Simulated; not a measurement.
The calculation's input:

```
crystal:
  lattice:
    - [2.7513778946, 0.0, 0.0]
    - [-1.3756889473, 2.3827631521, 0.0]
    - [0.0, 0.0, 4.46229]
  atoms:
    - { symbol: Ir, position: [0.4904612744, 0.1444769631, 0.75] }
    - { symbol: Ir, position: [0.3333333333, 0.6666666667, 0.25] }
basis:
  ecutwfc: 500
kpoints:
  mp_grid: { grid: [18, 18, 12] }
hamiltonian:
  xc: r2scan
scf:
  occupations: { method: gaussian, width: 0.15 }
output:
  forces: true
  stress: true
  eigenvalues: true
  write_density: true
  write_potential: true
  elf: true
  volumetric_format: npy
```

Run with:

```sh
dft run input.yaml --threads 1 --pin off --max-ram 2560MiB --backend cpu --events-out ev --progress --plain --runs-dir out
```

Below, planes, directions and counts refer to the conventional cell (a = 2.75 Å, b = 4.46 Å, c = 2.75 Å, α = 90.00°, β = 120.00°, γ = 90.00°).

Space group P2₁/m; a structure from a database of computed crystals, not necessarily the ambient phase; changed on purpose from its base cell (atom 1 (Ir) moved by (-0.225, -0.450) A along x and y); not relaxed (largest force 1.7 eV/Å); computed without spin polarisation.

Computed with DFT r2SCAN, scalar-relativistic, plane waves, PAW.

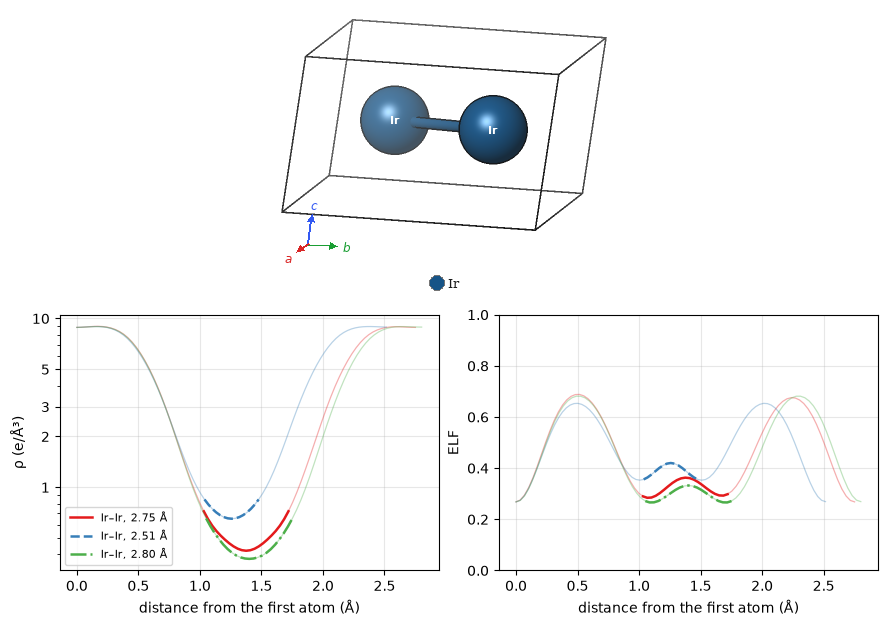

Ir. Valence charge density (pseudo) and ELF along straight lines between neighbouring atoms. Thin, pale parts lie inside the atomic spheres. The structure is drawn too.

The density is the valence pseudo-density of a PAW calculation; it isn't the true density close to the nuclei.

Q: What can be read from the curves?

A: Ir–Ir (2.75 Å): ρ at the midpoint is about 0.42 e/Å³; the ELF is about 0.35 at the midpoint.
Ir–Ir (2.51 Å): ρ at the midpoint is about 0.65 e/Å³; the ELF is about 0.40 at the midpoint.
Ir–Ir (2.80 Å): ρ is about 0.38 e/Å³ halfway; the ELF is about 0.35 at the midpoint.

Run time: the r2SCAN single point behind this (2 atoms in its input) needed 73 s of wall time on one thread of AMD EPYC 7R43 (Zen 3), with a peak memory of 1 GiB. The host was shared with other jobs. The program was a development build.
